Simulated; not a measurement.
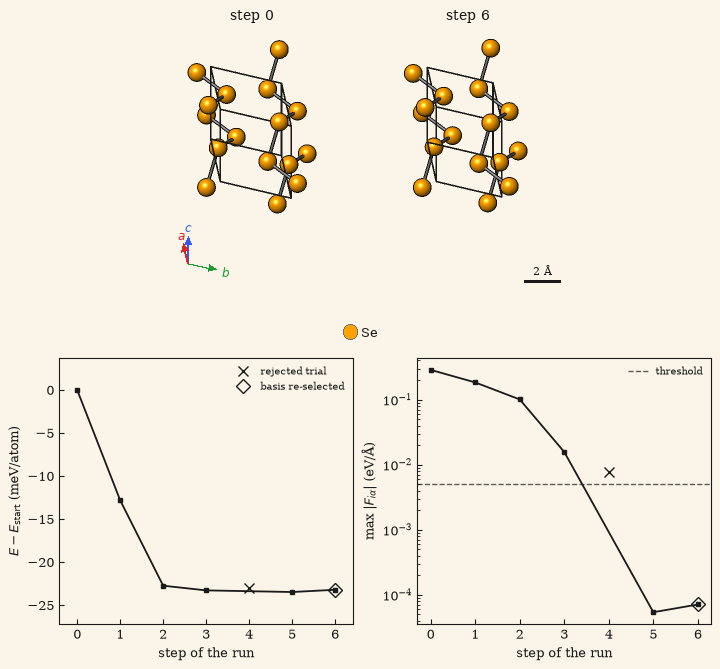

First and last geometry of a relaxation of crystalline Se (set up in P3_121), with the history of the run. A ball-and-stick model of the cell of the calculation, seen from a free direction.

These are results of an electronic-structure code, DFT PBEsol, scalar-relativistic, plane waves, PAW, not measurements. Settings: plane-wave cutoff 420 eV; k-point mesh 6 × 6 × 6; occupations gaussian; smearing width 0.02 eV; no spin polarisation; cell and atoms relaxed; force threshold 0.005 eV/Å; at most 80 steps.

> Did the run converge, and what did it change?

It converged. The largest moves relative to the cell, 0.094 Å, are those of Se atoms. The drawn cell changes as follows: a = b 4.366 → 4.042 Å (−7.4 %), c 4.954 → 5.118 Å (+3.3 %); the volume changes by −11.5 %. Some distances before and after: Se–Se 2.373 → 2.437 Å. The space group stays P3_121 (No. 152). After 4 accepted moves (6 points after the start) the energy has fallen by 23.2 meV per atom. Largest force component: 0.29 eV/Å at the start, under 0.0001 eV/Å at the end. Pressure: 0.17 GPa at the start and 0.00 GPa at the end. The line search rejected the trial step at point 4 of the run, counted from 0. At 1 point the geometry stayed and the basis and grid were re-selected for the new cell (energy shift of 0.3 meV per atom at most each time).

| step | E − E(0), meV/atom | largest force component, eV/Å | pressure, GPa | volume, Å³/atom | note |
| --- | --- | --- | --- | --- | --- |
| 0 | 0.00 | 0.2866 | 0.17 | 27.261 |  |
| 1 | -12.81 | 0.1838 | 0.61 | 25.571 |  |
| 2 | -22.73 | 0.1007 | -0.19 | 23.977 |  |
| 3 | -23.27 | 0.0157 | 0.38 | 23.893 |  |
| 4 | -22.99 | 0.0078 | -0.46 | 24.385 | rejected |
| 5 | -23.46 | 0.0001 | 0.00 | 24.132 |  |
| 6 | -23.20 | 0.0001 | 0.00 | 24.132 | same geometry, new basis |

Time and hardware: a run of the PBEsol cell relaxation behind this (3 atoms in its input) needed 14 s (wall time) on 4 threads of Intel Xeon Platinum 8488C (Sapphire Rapids), with a peak memory of 0.43 GiB. The command was `dft run input.yaml --threads 4 --pin off --max-ram 9216MiB --backend cpu --events-out ev --progress --plain --runs-dir out`. The host was shared, so the time is rough. The program was a development build.
